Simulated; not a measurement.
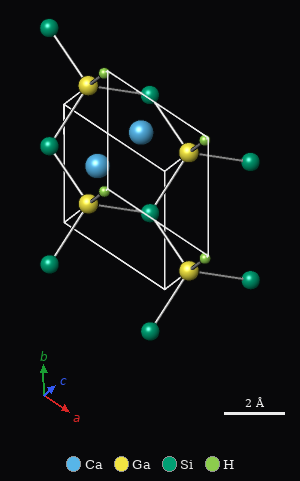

Energy scan for crystalline CaGaSiH (P3m1), in which the cell is strained equally along x and y, with the atoms kept at their fractional coordinates. x, y and z are the Cartesian axes of the input. The picture shows the reference cell. Style: ball-and-stick. Shown: the cell of the calculation, along the c axis, with a slight tilt.

These are results of DFT PBEsol, scalar-relativistic, plane waves, PAW, not measurements. (plane-wave cutoff 420 eV; k-point mesh 12 × 12 × 8; occupations gaussian; smearing width 0.03 eV; no spin polarisation). Energies (free energies at the smearing named) are counted from the cell as listed in its source, which wasn't relaxed.

```
CELL_PARAMETERS angstrom
4.09110 0.00000 0.00000
-2.04555 3.54300 0.00000
0.00000 0.00000 4.76280
ATOMIC_POSITIONS crystal
Ca 0.33333 0.66667 0.00000
Ga 0.00000 0.00000 0.55680
Si 0.66667 0.33333 0.43370
H 0.00000 0.00000 0.92500
```

Predict the energy profile (the strain: −0.0200, −0.0150, −0.0100, −0.0050, 0.0000, 0.0050, 0.0100, 0.0150, 0.0175, 0.0200).

Answer.
| strain | E − E(ref) (meV/atom) |
| --- | --- |
| −0.0200 | −1.6 |
| −0.0150 | −2.9 |
| −0.0100 | −3.0 |
| −0.0050 | −2.0 |
| 0.0000 | 0.0 |
| 0.0050 | 3.0 |
| 0.0100 | 7.0 |
| 0.0150 | 11.8 |
| 0.0175 | 14.6 |
| 0.0200 | 17.6 |

Of the computed points the lowest is at the strain −0.01, −3.0 meV/atom. The unrelaxed reference is under a pressure of −2.3 GPa, which tilts the curve. The distortion keeps the space group P3m1. At the strain −0.02 the cell of the drawing goes a 4.091 → 4.009 Å, b 4.091 → 4.009 Å.

As a plot:

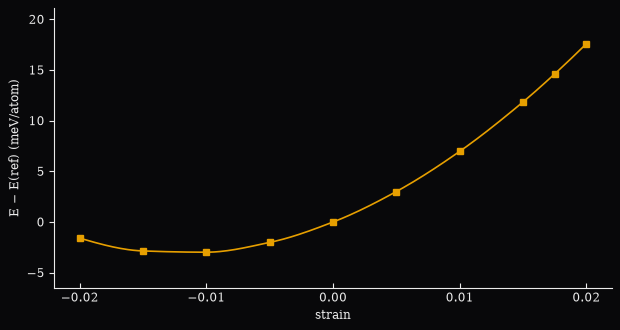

Timing: 10 of the runs behind this (PBEsol single point; inputs of 4 atoms) took 15 to 23 s of wall time each (median 16 s), on one thread of Arm Neoverse V1 or Arm Neoverse V2. Launch command: `dft run input.yaml --threads 1 --pin off --max-ram 2560MiB --backend cpu --events-out ev --progress --plain --runs-dir out`. The hosts were shared, so the times are rough. The program was a development build.
